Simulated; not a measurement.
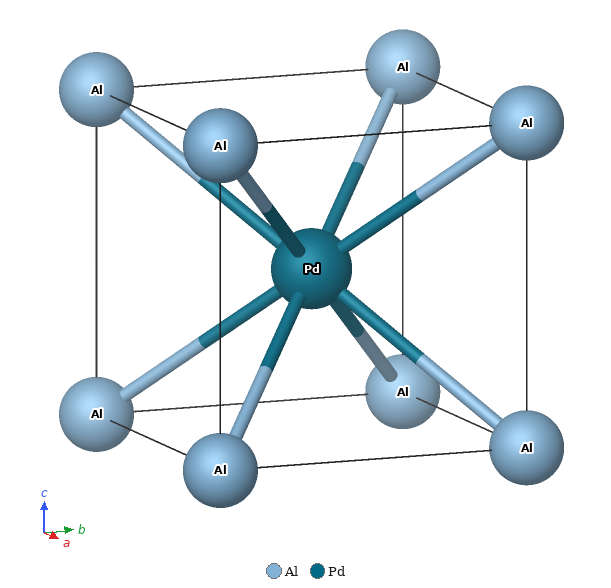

The figure gives a ball-and-stick picture of the atoms, viewed slightly off an axis. The lines enclose the conventional unit cell; boundary atoms appear with their images.

Bond cut-offs: Al–Pd up to 3.02 Å (cut-off distances).

### What composition does the cell have?

AlPd. The cell holds 1 Al, 1 Pd, counting shared atoms by their share.

### Name the space group.

Pm-3m (No. 221), with Al on 1a and Pd on 1b.

### What lies around Pd?

Each Pd has eight Al in a cubic arrangement.

### Does the bonding give isolated units, chains, sheets or a framework?

The bonds build a three-dimensional framework.

It goes back to a structure listed in the Materials Project. The cell was then strained or its atoms displaced on purpose. It went into a calculation with the program.

At this level of theory the cell isn't at rest (stretched, at -5 GPa), so its distances can differ from those at equilibrium, the more so the softer the solid.

Timing: the PBE single point behind this (2 atoms in its input) needed 6.6 s of wall time on one thread (processor not recorded). Launch command: `dft run input.yaml --threads 1 --pin off --max-ram 1331MiB --backend cpu --events-out ev --progress --plain --runs-dir out`. The program was a development build.
